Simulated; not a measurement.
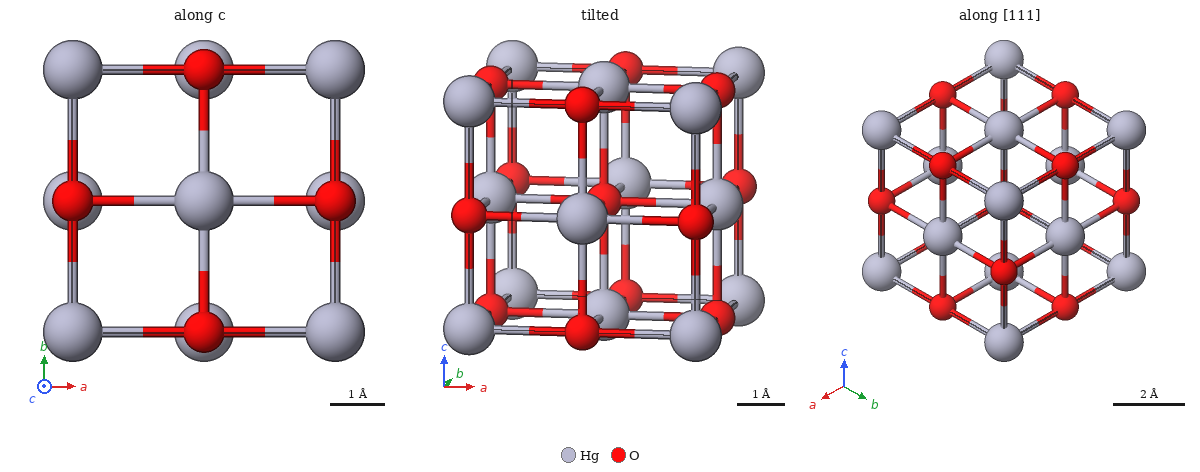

View along the c axis, slightly off an axis and along [111], drawn as a ball-and-stick model. The conventional unit cell is outlined; an atom on or near a face, edge or corner is repeated at each equivalent position.

The lattice constants are a = 4.934 Å, b = 4.934 Å, c = 4.934 Å, α = 90.00°, β = 90.00°, γ = 90.00°.

Which compound is drawn?

Answer. HgO. The cell holds 4 Hg, 4 O, counting shared atoms by their share.

To which lattice type does it belong?

Answer. Face-centred cubic.

What is the name of this structure type?

Answer. Rock salt (NaCl type).

What is O bonded to?

Answer. Six Hg in an octahedral arrangement at about 2.5 Å.

Does the bonding give isolated units, chains, sheets or a framework?

Answer. The bonds build a three-dimensional framework.

Origin of the cell: a structure listed in the Materials Project. Earlier steps of the study may have refined or changed the cell and positions. The program was used for an electronic-structure calculation on it.

Time and hardware: the PBE+D3(BJ) single point behind this (16 atoms in its input) took 2.6 s of wall time on 4 threads of AMD EPYC 7R43 (Zen 3), with a peak memory of 0.87 GiB. The host was shared, and the program was a development build.
